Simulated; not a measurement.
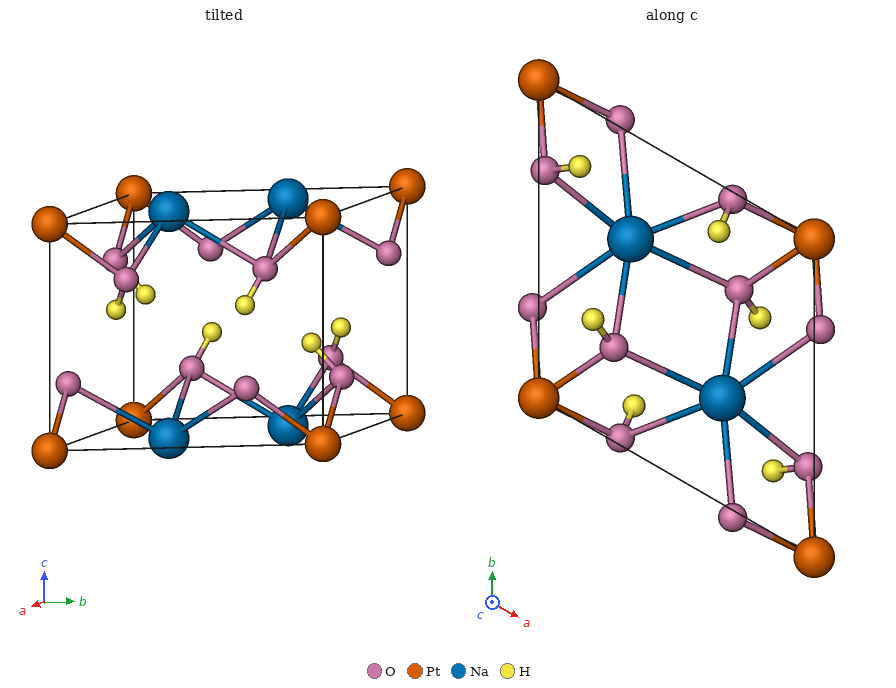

A ball-and-stick rendering, viewed slightly off an axis and along the c axis. The frame is the conventional unit cell; atoms at its boundary are shown with their periodic copies. Cell: a = 5.78 Å, b = 5.78 Å, c = 4.71 Å, α = 90.00°, β = 90.00°, γ = 120.00°.

Where the cell comes from: a structure as deposited in the Crystallography Open Database, scaled to 97.2 % of the listed volume. No relaxation was applied. It was run through an electronic-structure code as a DFT input.

Caption:

Chemical formula Na2H6PtO6. The atoms follow space group P-3 (No. 147); the Bravais lattice is primitive hexagonal. One cell contains 2 Na, 6 H, 1 Pt, 6 O, 15 atoms in all. Each O is bonded to two Na, one Pt and one H (about 2.3 to 2.5 Å to Na, 2.0 Å to Pt, 0.9 Å to H). The Pt atoms are each bonded to six O in an octahedral arrangement at about 2.0 Å. About every Na there are six O in a distorted octahedral arrangement at about 2.3 to 2.5 Å. Each H atom is coordinated by one O at about 0.9 Å. The contacts within bonding distance build Na2H6PtO6 layers parallel to (001).

Theory: DFT, PAW plane waves, PBE. Numerical settings: a kinetic-energy cutoff of 420 eV, k-points about 0.25 Å⁻¹ apart, Methfessel-Paxton smearing of 0.053 eV, no spin polarisation.

Metal or not?

A semiconductor at this level, with a gap of 2.36 eV on the k-mesh.

What net charge does each kind of atom have (Bader)?

Na +0.87 e; H +0.58 e; Pt +1.55 e; O -1.13 e.

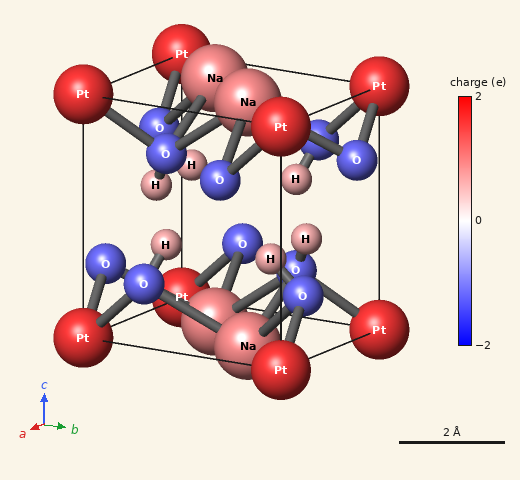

The atoms coloured by those charges. The run's cell of 15 atoms is drawn, so axes and origin can differ from the first picture.

Is this an equilibrium geometry for the method given?

No. The largest force is 2.64 eV/Å, on O. The pressure is 5.4 GPa, so the cell would expand.

Run time: the run behind this (15 atoms in its input) took 3.3 min (wall time) on one thread (processor not recorded). The program was a development build.
